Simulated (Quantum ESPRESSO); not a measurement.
# A series of single points on TlCl

System: TlCl (Pm-3m, 2 atoms in the cell).
Method: Kohn-Sham DFT of a periodic cell, LDA, GBRV 1.5 LDA, no spin polarisation (Quantum ESPRESSO 7.5).

The 7 runs differ only in the geometry, by an even scaling of the cell at fixed fractional positions. The structure derives from an entry of the Crystallography Open Database.

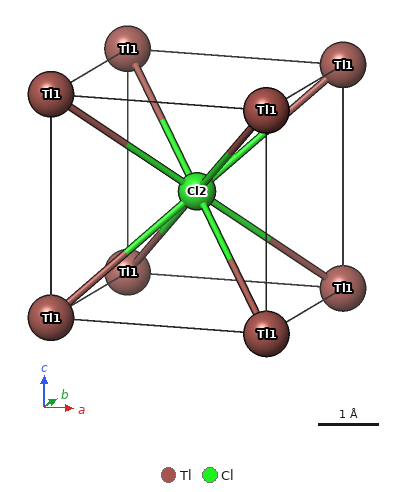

Figure 1. The structure of run 4 (ball-and-stick view of the cell of the calculation, seen slightly off an axis; atoms are numbered from 1 in the order of the input). An atom can appear more than once, as a periodic image.

## Input of run 4
```
&CONTROL
  calculation = 'scf'
  prefix = 'pwscf'
  outdir = './tmp'
  pseudo_dir = './pseudo'
  tstress = .true.
  disk_io = 'nowf'
/
&SYSTEM
  ibrav = 0
  nat = 2
  ntyp = 2
  ecutwfc = 45
  ecutrho = 360
  nbnd = 16
  occupations = 'smearing'
  smearing = 'fd'
  degauss = 0.00367493
/
&ELECTRONS
  conv_thr = 4d-10
  electron_maxstep = 120
  mixing_beta = 0.5
/
ATOMIC_SPECIES
Tl   204.3800 tl_lda_v1.2.uspp.F.UPF
Cl    35.4500 cl_lda_v1.4.uspp.F.UPF
CELL_PARAMETERS angstrom
   3.8340000000    0.0000000000    0.0000000000
   0.0000000000    3.8340000000    0.0000000000
   0.0000000000    0.0000000000    3.8340000000
ATOMIC_POSITIONS crystal
Tl     0.0000000000    0.0000000000    0.0000000000
Cl     0.5000000000    0.5000000000    0.5000000000
K_POINTS automatic
7 7 7 0 0 0
```

Command:
```bash
OMP_NUM_THREADS=1 mpirun -n 2 pw.x -nk 2 -in pw.in > pw.out
```

Run 5 differs from it as follows:
```diff
-   3.8340000000    0.0000000000    0.0000000000
-   0.0000000000    3.8340000000    0.0000000000
-   0.0000000000    0.0000000000    3.8340000000
+   3.8593914685    0.0000000000    0.0000000000
+   0.0000000000    3.8593914685    0.0000000000
+   0.0000000000    0.0000000000    3.8593914685
```

## Results, with one run withheld

| run | volume per atom (Å³) | free energy per atom, from the lowest run given (meV) | pressure (GPa) | gap on the mesh (eV) |
| --- | --- | --- | --- | --- |
| 1 | 26.488 | 0.00 | −1.83 | 2.28 |
| 2 | 27.052 | 6.91 | −2.42 | 2.31 |
| 3 | 27.615 | 15.80 | −2.90 | 2.33 |
| 4 | 28.179 | 26.27 | −3.35 | 2.35 |
| 5 | 28.743 | ? | ? | ? |
| 6 | 29.306 | 51.26 | −4.04 | 2.40 |
| 7 | 29.870 | 65.43 | −4.32 | 2.42 |

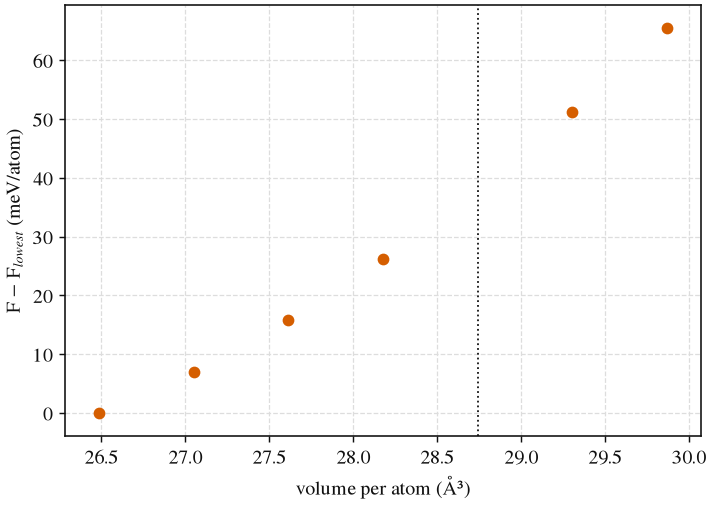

Figure 2. Free energy per atom of the runs given; the dotted line marks run 5.

Estimate the energy of run 5 from the others.

A cubic polynomial in V^(−2/3) (the Birch–Murnaghan form), fitted to the 6 runs given, misses them by at most 0.03 meV per atom. With x = V^(−2/3) − 0.10834 Å⁻², it reads F = 23.592 − 7496 x + 4.3331e+05 x² + 3.1375e+06 x³ (meV per atom). At run 5 it gives 38.18 meV per atom, and the run itself gives 38.13. The slope of the fit gives a pressure −dF/dV of −3.56 GPa there, and the run prints −3.71 GPa. The two needn't agree exactly: the fit is approximate, and the printed stress carries an error of its own. The fit has no minimum inside this range. The gap on the mesh goes, without turning, from 2.28 eV in run 1 to 2.42 eV in run 7; run 5 has 2.37 eV. These are gaps of this functional on this mesh, which can miss the band edges; they aren't the measured gap.

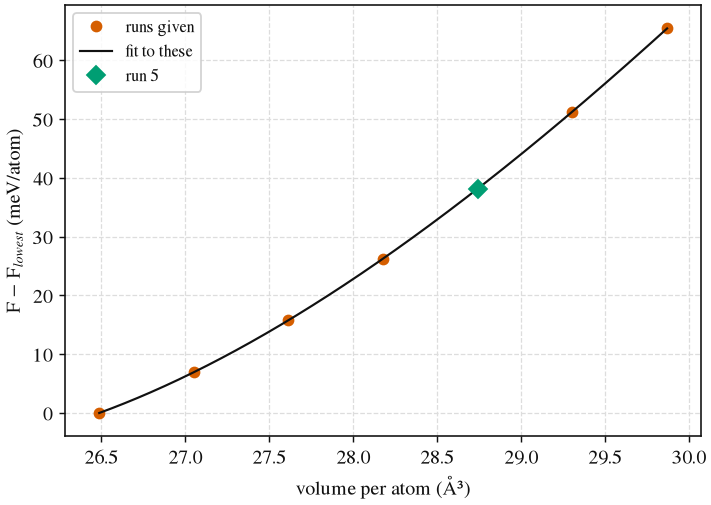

Figure 3. The fit and the withheld run.

## Some lines of the output (run 5)
```
[...]
     number of k points=    20  Fermi-Dirac smearing, width (Ry)=  0.0037
     total energy              =    -178.25858898 Ry
     total energy              =    -178.27933454 Ry
     total energy              =    -178.28058605 Ry
     total energy              =    -178.28067867 Ry
     total energy              =    -178.28068677 Ry
     total energy              =    -178.28068707 Ry
     total energy              =    -178.28068715 Ry
     total energy              =    -178.28068716 Ry
     the Fermi energy is     5.8482 ev
!    total energy              =    -178.28068716 Ry
     The total energy is F=E-TS. E is the sum of the following terms:
     Computing stress (Cartesian axis) and pressure
          total   stress  (Ry/bohr**3)                   (kbar)     P=      -37.05
```

Notes on the run: negative rho. Spin–orbit coupling is left out, which matters for Tl.

Time and hardware: 7 timed runs behind this (LDA single point; inputs of 2 atoms) needed 7 to 8.1 s of wall time each (median 7.4 s), on 2 MPI ranks of Intel Xeon 6975P-C (Granite Rapids). The hosts were shared with other jobs.
